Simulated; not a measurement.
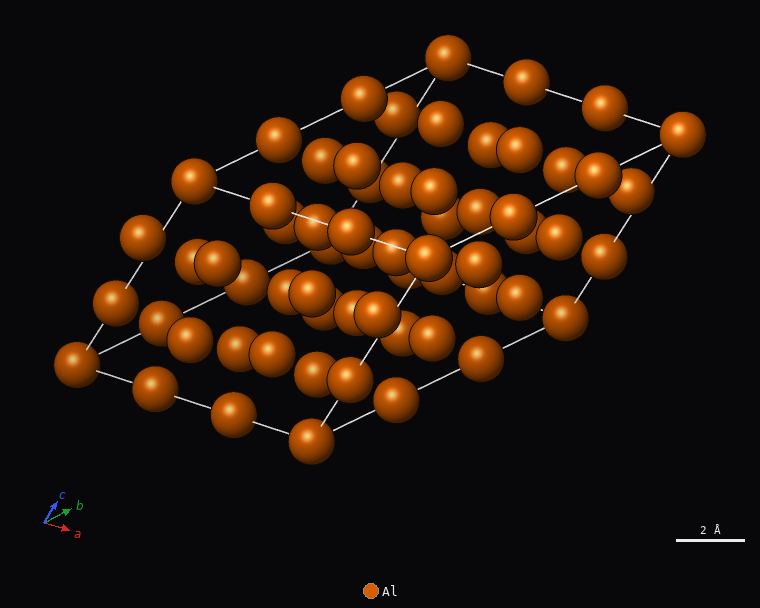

Figure 1. The structure as given in the input (spheres-only view of the cell of the calculation, seen at an oblique angle).

## Single-point calculation, with input and output: Al

Al (defect cell, 28 atoms in the cell), computed with DFT, PBE, plane waves, PAW, no spin polarisation.

The structure derives from a Materials Project entry.

## The program's output
```
Engine: dft, aarch64-unknown-linux-gnu
Pseudopotentials: kind: paw
Pseudopotential: Al, paw, valence charge 3, recommended cutoff 420 eV (normal), Al.paw
Functional definition: PBE
  parameter kappa = 0.804
  parameter beta = 0.06672455060314922
  exchange = pbe_x(kappa = kappa, mu = beta*pi^2/3)
  correlation = pbe_c(beta = beta)
Crystal: 28 atoms, lattice volume = 445.626 Å³
Basis set: ecut = 800 eV, 22995 PW (Γ), exchange–correlation on 160×160×160 points (8 copies of the dense FFT grid, shifted against one another)
Bands: 70, of which v1, the nominal top of the filled ones, is band 42 counted from 1 (41 counted from 0)
Symmetry: 1 space group operations
Space group: P1 (ITA 1), of the structure as read, at distance tolerance 7.6e-5 Å
k-points: 36 of 64 (time reversal used)
Non-local potential: Al, projectors of the file, l = 0: 2, l = 1: 2, l = 2: 1
PAW form: soft (Blöchl's): semilocal exchange-correlation on the pseudo side does not see the compensation charge
PAW one-centre angular grid: Al, 110 points (default); XC on 64 Gauss nodes
Initial density: superposition of atomic densities (neutral atoms: chi_scale 0, normalization atom), corrected by the library's trained network
Initial wavefunctions: pseudopotential atomic-orbital guess
Functional: x = pbe(κ = 0.804, μ = 0.2195149727645171), c = pbe(β = 0.06672455060314922)
SCF iter   1: F=—  HF=-15046.681736 eV  |F-HF|=—  |Δ(HF+E_count)|=         —  Δρ=1.66e-3  dr2=3.20e-2  ethr=1.77e-3  ⟨swp⟩=6.9  Hψ=12462  notcnv=0  defer=54
SCF iter   2: F=—  HF=-15046.690909 eV  |F-HF|=—  |Δ(HF+E_count)|=   9.17e-3  Δρ=1.45e-3  dr2=8.03e-2  ethr=3.80e-5  ⟨swp⟩=2.1  Hψ=3863  notcnv=0  defer=75
SCF iter   3: F=—  HF=-15046.678634 eV  |F-HF|=—  |Δ(HF+E_count)|=   1.23e-2  Δρ=5.89e-4  dr2=4.82e-3  ethr=3.80e-5  ⟨swp⟩=2.0  Hψ=3031  notcnv=0  defer=75
SCF iter   4: F=—  HF=-15046.678685 eV  |F-HF|=—  |Δ(HF+E_count)|=   5.02e-5  Δρ=3.57e-4  dr2=3.24e-3  ethr=5.74e-6  ⟨swp⟩=2.1  Hψ=2927  notcnv=0  defer=75
SCF iter   5: F=—  HF=-15046.678149 eV  |F-HF|=—  |Δ(HF+E_count)|=   5.35e-4  Δρ=9.10e-5  dr2=2.68e-5  ethr=3.86e-6  ⟨swp⟩=2.0  Hψ=2640  notcnv=0  defer=75
SCF iter   6: F=—  HF=-15046.678203 eV  |F-HF|=—  |Δ(HF+E_count)|=   5.34e-5  Δρ=1.76e-5  dr2=1.64e-6  ethr=3.19e-8  ⟨swp⟩=2.7  Hψ=3781  notcnv=0  defer=70
SCF iter   7: F=—  HF=-15046.678203 eV  |F-HF|=—  |Δ(HF+E_count)|=   8.06e-7  Δρ=1.04e-5  dr2=4.22e-6  ethr=1.95e-9  ⟨swp⟩=2.0  Hψ=3023  notcnv=0  defer=70
SCF iter   8: F=-15046.678203 eV  HF=-15046.678203 eV  |F-HF|=4.23e-8  |Δ(HF+E_count)|=   6.22e-7  Δρ=2.47e-6  dr2=6.23e-8  ethr=1.19e-10  ⟨swp⟩=14.6  Hψ=14354  notcnv=0
SCF 1 converged in 8 iterations: F = -15046.678203 eV  dr2 = 6.23e-8
  greatest PAW one-centre occupation: 0.506 electrons in one spin orbital (limit 2), on the Al atom at site 27 (counted from 0), in its partial waves of l = 0
SCF converged after 8 iterations
Free energy (F): -15046.678203 eV
Harris-Foulkes:  -15046.678203 eV  (|F-HF|=4.23e-8)
Internal energy: -15046.631148 eV  (E = F + TS)
E sigma→0 (E₀):  -15046.654675 eV
Entropy (-TS):   -0.047055 eV (-1.681 meV/atom)
Fermi energy:    8.318313 eV
--- Per-component energies (eV) ---
  E_band       = 315.837363
  E_kinetic    = 658.141375
  E_local      = 274.333240  (includes V_loc(G=0)·N_el)
  E_nonlocal   = 297.557030
  E_hartree    = 6.655941
  E_xc         = -1120.887752
  E_vxc        = -821.397113  (∫ρ·V_xc dr)
  E_paw        = -13089.560566  (= ΣΔE_a)
  E_vpaw       = -106.109280  (= ΣTr[D̂ρ^β])
  E_aug_tail   = -0.000003  (compensation charges beyond the density's cutoff)
  E_ewald      = -2072.870414
  E_smearing   = -0.047055  (= −TS)
  E_closure    = -0.000000  (closes the sum)
  Σ components = -15046.678203   (vs F -15046.678203, Δ=0.00e0)
--- Forces (eV/Å), atoms counted from 1 ---
  atom   1  Al    -0.00011748     0.00042489     0.00020050
  atom   2  Al     0.00007371    -0.00002808     0.00028677
  atom   3  Al     0.00005637    -0.00017005    -0.00010487
  atom   4  Al     0.00006394     0.00018526    -0.00022188
  atom   5  Al     0.00007506     0.00020860     0.00000576
  atom   6  Al    -0.00002439     0.00000718    -0.00004096
  atom   7  Al     0.00010862     0.00001203     0.00024333
  atom   8  Al    -0.00020809     0.00006012     0.00000078
  atom   9  Al     0.00005102     0.00000099    -0.00006262
  atom  10  Al    -0.00013621    -0.00010478     0.00009303
  atom  11  Al     0.00004865     0.00005346    -0.00009198
  atom  12  Al    -0.00016873    -0.00019740    -0.00000328
  atom  13  Al     0.00038455    -0.00015848     0.00001170
  atom  14  Al    -0.00011823    -0.00016180    -0.00003612
  atom  15  Al     0.00016943    -0.00045796    -0.00002352
  atom  16  Al     0.00030242    -0.00017703    -0.00008663
  atom  17  Al     0.00032601    -0.00002872     0.00017396
  atom  18  Al     0.00028817    -0.00002717    -0.00034272
  atom  19  Al     0.00048710     0.00004819     0.00085138
  atom  20  Al    -0.00017571    -0.00007241     0.00002733
  atom  21  Al    -0.00015028     0.00000993     0.00036831
  atom  22  Al     0.00023780     0.00042752    -0.00010378
  atom  23  Al    -0.00011776     0.00029421     0.00003470
  atom  24  Al    -0.00021866    -0.00032018    -0.00065303
  atom  25  Al    -0.00014146     0.00031967    -0.00005565
  atom  26  Al    -0.00025403    -0.00016079     0.00043015
  atom  27  Al    -0.00001871     0.00018782    -0.00007193
  atom  28  Al    -0.00083821    -0.00017871    -0.00084175
  max |Σ_I F_I| component: 1.51e-5 eV/Å
--- Band table (eV; the first three rows and the last of 36) ---
  k-point 0: bands = ["-3.0861", "-0.2609", "-0.2604", "-0.2597", "-0.1013", "-0.0403", "-0.0400", "-0.0397", "0.1019", "0.6433", "0.6444", "0.9209", "1.0315", "1.0317", "1.0323", "4.4867", "4.4875", "4.5228", "4.5230", "4.5235", "4.6549", "4.7240", "4.7243", "4.7253", "5.0838", "5.0841", "5.0846", "6.5215", "6.5221", "6.5235", "6.9059", "6.9066", "6.9087", "7.0368", "7.0378", "7.2149", "7.2291", "7.2299", "7.2305", "8.0130", "8.0189", "8.1885", "8.1903", "8.1952", "8.2952", "8.2955", "8.2960", "8.3983", "8.4726", "8.4736", "8.4757", "8.5252", "8.5276", "8.5276", "8.7965", "8.7996", "8.7996", "8.8000", "9.0986", "12.0964", "12.0970", "12.4125", "12.4130", "12.4143", "12.6583", "14.0275", "14.0279", "14.1361", "14.1380", "14.1408"]
  k-point 1: bands = ["-2.8985", "-1.4107", "-0.4734", "-0.4729", "-0.3385", "0.0251", "0.0259", "0.1372", "0.5409", "0.5416", "0.6585", "1.5529", "1.9888", "1.9897", "2.1139", "2.9509", "2.9516", "3.0817", "4.6915", "4.8276", "4.8289", "4.9393", "4.9396", "5.0096", "5.2298", "5.2307", "5.4254", "5.7912", "5.9515", "6.1576", "6.1588", "6.3646", "6.3652", "6.4428", "6.7944", "6.7951", "6.8845", "7.0912", "7.0917", "7.4250", "7.6799", "7.6802", "7.9596", "8.3686", "8.3687", "8.6739", "9.3300", "9.3305", "9.3687", "9.3697", "9.3776", "9.6025", "9.6309", "9.6311", "9.7910", "10.3008", "10.3017", "10.3303", "10.6641", "10.6645", "10.8837", "11.4902", "11.7196", "11.7204", "12.0317", "12.6242", "12.6246", "12.8643", "13.2610", "13.2887"]
  k-point 2: bands = ["-2.3507", "-2.3239", "-0.4641", "-0.4636", "-0.3398", "-0.3372", "-0.3154", "-0.2345", "1.5196", "1.5413", "1.5418", "1.5779", "1.5797", "1.8454", "3.4195", "3.4401", "3.4409", "3.5095", "3.5102", "3.5544", "3.6103", "3.6869", "5.1386", "5.2212", "5.2222", "5.2410", "5.3810", "5.3815", "5.4190", "5.4208", "5.4885", "5.7084", "5.7260", "5.7269", "7.0484", "7.0489", "7.3832", "7.3836", "7.5314", "7.5412", "8.8740", "9.0347", "9.0348", "9.0778", "9.0779", "9.1418", "9.2683", "9.2696", "9.3419", "9.3444", "9.7745", "9.8460", "10.8277", "10.8399", "10.8406", "10.8744", "10.8761", "11.0557", "11.0606", "11.0731", "11.0774", "11.1308", "11.2369", "11.2707", "11.3258", "11.3268", "11.4959", "11.6087", "11.8001", "11.8013"]
  k-point 35: bands = ["-2.3501", "-2.3245", "-0.4640", "-0.4634", "-0.3413", "-0.3372", "-0.3140", "-0.2346", "1.5193", "1.5409", "1.5416", "1.5779", "1.5801", "1.8460", "3.4176", "3.4401", "3.4422", "3.5093", "3.5101", "3.5545", "3.6102", "3.6873", "5.1399", "5.2215", "5.2228", "5.2396", "5.3818", "5.3824", "5.4174", "5.4196", "5.4888", "5.7085", "5.7260", "5.7269", "7.0490", "7.0494", "7.3826", "7.3832", "7.5319", "7.5407", "8.8743", "9.0348", "9.0351", "9.0776", "9.0778", "9.1407", "9.2688", "9.2705", "9.3416", "9.3443", "9.7745", "9.8461", "10.8269", "10.8400", "10.8406", "10.8740", "10.8761", "11.0563", "11.0634", "11.0704", "11.0771", "11.1309", "11.2367", "11.2722", "11.3256", "11.3272", "11.4953", "11.6072", "11.8002", "11.8015"]
```

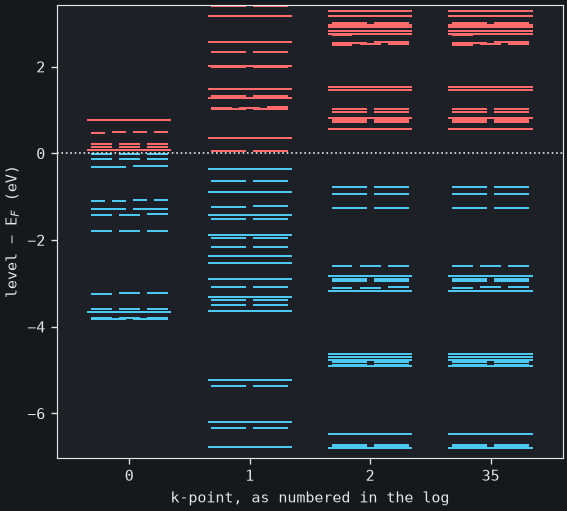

Figure 2. Kohn–Sham levels near the Fermi level (dotted) at the few k-points that the log prints; levels within 0.02 eV of each other stand side by side. The system is metallic on the full mesh.

The run was set up as follows.

## Input
```yaml
crystal:
  lattice:
    - [-6.062431381, 6.062431381, 0.0]
    - [0.0, 6.062431381, -6.062431381]
    - [-6.062431381, 0.0, -6.062431381]
  atoms:
    - { symbol: Al, position: [0.0033317053, 0.6676253113, 0.6626767028] }
    - { symbol: Al, position: [-0.0356539287, 0.3693576126, 0.7004350154] }
    - { symbol: Al, position: [-0.0002566027, 0.6670326966, 0.3325791721] }
    - { symbol: Al, position: [-0.0330978675, -0.0321525965, 0.6978770861] }
    - { symbol: Al, position: [-0.0288996874, 0.3625941485, 0.3031498233] }
    - { symbol: Al, position: [0.0015809124, 0.6663800583, 0.0004446956] }
    - { symbol: Al, position: [-0.0006512686, 0.0002368674, 0.3321481534] }
    - { symbol: Al, position: [0.0021934629, 0.3312776003, 0.000931768] }
    - { symbol: Al, position: [0.000521814, 0.0013890786, -0.003271029] }
    - { symbol: Al, position: [0.3327522906, 0.6680080011, 0.665606995] }
    - { symbol: Al, position: [0.3322999115, 0.3331719298, 0.6652055471] }
    - { symbol: Al, position: [0.331323599, 0.6675896942, 0.3346801426] }
    - { symbol: Al, position: [0.3688482852, -0.0351149144, 0.7008828716] }
    - { symbol: Al, position: [0.3644437953, 0.365449097, 0.3003004853] }
    - { symbol: Al, position: [0.3295988582, 0.666331629, 0.0005006616] }
    - { symbol: Al, position: [0.3620606266, -0.0283255251, 0.3027177647] }
    - { symbol: Al, position: [0.333447576, 0.3343327944, -0.0021632739] }
    - { symbol: Al, position: [0.3302616483, 0.0032235361, 0.0009483431] }
    - { symbol: Al, position: [0.6664109302, 0.6670676626, 0.6618822257] }
    - { symbol: Al, position: [0.666885506, 0.3337162481, 0.665677037] }
    - { symbol: Al, position: [0.6663965659, 0.6670803901, 0.3339989954] }
    - { symbol: Al, position: [0.6669091589, 0.0042611979, 0.6625637904] }
    - { symbol: Al, position: [0.6668125131, 0.3322425233, 0.3345906154] }
    - { symbol: Al, position: [0.6664154359, 0.6673892134, -0.0019932251] }
    - { symbol: Al, position: [0.6659209445, 0.0006921396, 0.3326664009] }
    - { symbol: Al, position: [0.6655739014, 0.3305338635, 0.0004263164] }
    - { symbol: Al, position: [0.6656508753, 0.0024970632, 0.0003616506] }
    - { symbol: Al, position: [0.1660394834, 0.1658965062, 0.5079508594] }
basis:
  ecutwfc: "800 eV"
  xc_grid: 2
kpoints:
  mp_grid: { grid: [4, 4, 4], shift: [0.0, 0.0, 0.0] }
hamiltonian:
  xc: pbe
scf:
  occupations: { method: gaussian, width: 0.1 }
  mixing: { preconditioner: none }
output:
  forces: true
  eigenvalues: true
```

Launch command:
```bash
dft run input.yaml --threads 4 --pin off --max-ram 8192MiB --backend cpu --events-out ev --progress --plain --runs-dir out
```

## Key numbers

| quantity | value |
| --- | --- |
| outcome | converged |
| electrons treated | 84 |
| free energy | −15046.6782 eV |
| Fermi energy | 8.318 eV |
| gap on the k-point mesh | none (metallic) |
| largest force (length of the vector) | 0.001 eV/Å |
| hardware | 4 threads of Arm Neoverse V1, 112 GiB of memory available, shared host |
| wall time | 1.7 min (CPU time 6.7 min) |
| peak memory | 3.2 GiB |

## Remarks

Settings noted for this run: scf.mixing.preconditioner set to none; basis.ecutwfc set to 800 eV (from 420).
